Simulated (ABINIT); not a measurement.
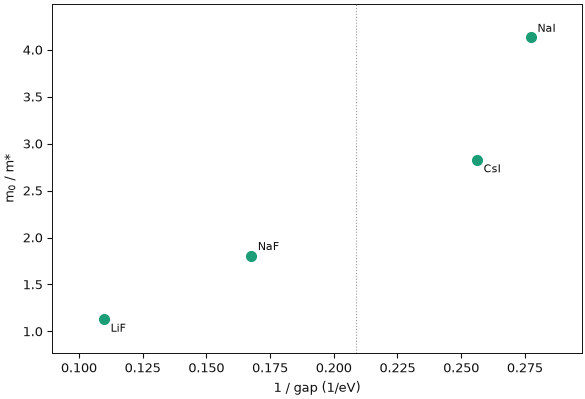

Inverse electron mass at the conduction-band bottom at Γ (harmonic mean of the principal masses, from density-functional perturbation theory in ABINIT) against the inverse direct gap on the same cell, functional and potentials, for rocksalt compounds. No spin polarisation, no spin-orbit coupling; potentials: PseudoDojo NC SR LDA v0.4.1 standard, PseudoDojo NC SR PBE v0.4.1 standard, PseudoDojo NC SR PBE v0.5 stringent and PseudoDojo NC SR PBEsol v0.4.1 standard.

| compound | functional | a (Å) | gap at Γ (eV) | m*/m0 |
| --- | --- | --- | --- | --- |
| NaI | LDA | 6.265 | 3.607 | 0.242 |
| CsI | PBE | 7.810 | 3.905 | 0.354 |
| NaF | LDA | 4.640 | 5.971 | 0.553 |
| LiF | PBE | 4.028 | 9.115 | 0.885 |

### MgO (PBEsol, a = 4.194 Å) has a gap of 4.791 eV (dotted line). Estimate its electron mass.

The two-band k·p rule m0/m* = 1 + Ep/Eg turns each pair into an energy Ep: NaI 11.3, CsI 7.1, NaF 4.8 and LiF 1.2 eV, with a median of 6.0 eV. Ep varies from compound to compound, so the gap fixes the mass only roughly. With the median, m*/m0 = 1/(1 + 6.0/4.791) = 0.445. The run gives 0.349 (Ep = 8.9 eV), so the estimate is 27 % high.

This Ep is only what the two-band rule gives at this level of theory; tabulated Kane energies are larger. An understated gap makes such a mass too light. Spin-orbit coupling is left out, which matters for Cs and I. The usual form of CsI is CsCl-type. MgO: the cell is a database's computed one.

Timing: 10 timed runs behind this (inputs of 2 atoms) needed 7.2 s to 2.6 min of wall time each (median 18 s), on one thread of various Arm Neoverse and Intel Xeon processors. Among them: PBEsol single point, 14 s; LDA single point (2 runs), 20 to 21 s each; PBE single point (2 runs), 7.3 to 95 s each. Launch command: `abinit run.abi > log 2>&1`. The times give a sense of scale, and aren't a controlled comparison. The hosts were shared with other jobs.
